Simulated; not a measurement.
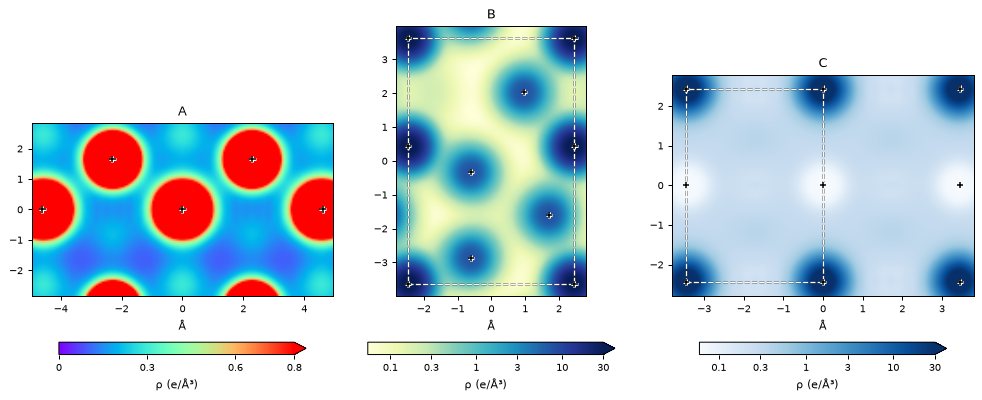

The valence pseudo-density of 3 systems, each on a plane through atoms (crosses mark nuclei in the plane).

Theory: Kohn-Sham DFT of a periodic cell, r2SCAN, built-in PAW.

System 1: HfO2, the (11̄0) plane of the conventional cell. Space group P2₁2₁2; a structure from a database of computed crystals, not necessarily the ambient phase.

```cif
data_structure
_symmetry_space_group_name_H-M 'P 1'
_symmetry_Int_Tables_number 1
_cell_length_a 5.1051
_cell_length_b 5.1907
_cell_length_c 4.9143
_cell_angle_alpha 90.000
_cell_angle_beta 90.000
_cell_angle_gamma 90.000
_cell_volume 130.22
loop_
_atom_site_label
_atom_site_type_symbol
_atom_site_fract_x
_atom_site_fract_y
_atom_site_fract_z
_atom_site_occupancy
Hf1 Hf 0.22280 0.78157 0.27176 1
Hf2 Hf 0.72280 0.71843 0.72824 1
Hf3 Hf 0.77720 0.21843 0.27176 1
Hf4 Hf 0.27720 0.28157 0.72824 1
O1 O 0.18699 0.16336 0.10445 1
O2 O 0.68699 0.33664 0.89555 1
O3 O 0.81301 0.83664 0.10445 1
O4 O 0.31301 0.66336 0.89555 1
O5 O 0.00000 0.50000 0.48903 1
O6 O 0.50000 0.00000 0.51097 1
O7 O 0.00000 0.00000 0.57518 1
O8 O 0.50000 0.50000 0.42482 1
```

System 2: AlNi3, the (101) plane of the conventional cell. Space group Pm-3m; a structure from a database of computed crystals, not necessarily the ambient phase; computed pressure about 15 GPa in this cell; spin-polarised.

System 3: AgAu, the (110) plane of the conventional cell. Space group P-6m2; a structure from a database of computed crystals, not necessarily the ambient phase; computed pressure about 9 GPa in this cell.

> Which map belongs to which system?

Panel A is system 3, AgAu: the plane holds Au and Ag. Ag–Au (2.84 Å): ρ is about 0.27 e/Å³ halfway. Panel B is system 1, HfO2: the plane holds Hf and O. Hf–O (2.00 Å): the density is about 0.96 e/Å³ at the midpoint. Panel C is system 2, AlNi3: the plane holds Ni and Al. Al–Ni (2.44 Å): ρ at the midpoint is about 0.33 e/Å³.

Wall-clock times: r2SCAN single point (2 runs, 2 to 4 atoms), 7.8 to 25 s each on one thread of Intel Xeon at 2.3 GHz; r2SCAN cell relaxation (12 atoms), 2.6 min on 4 threads of AMD EPYC 7R43 (Zen 3). Launch command of the longest: `dft run input.yaml --threads 4 --pin off --max-ram 11264MiB --backend cpu --events-out ev --progress --plain --runs-dir out`. Each time covers all that its run computed. The hosts were shared, so the times are rough. The program was a development build.
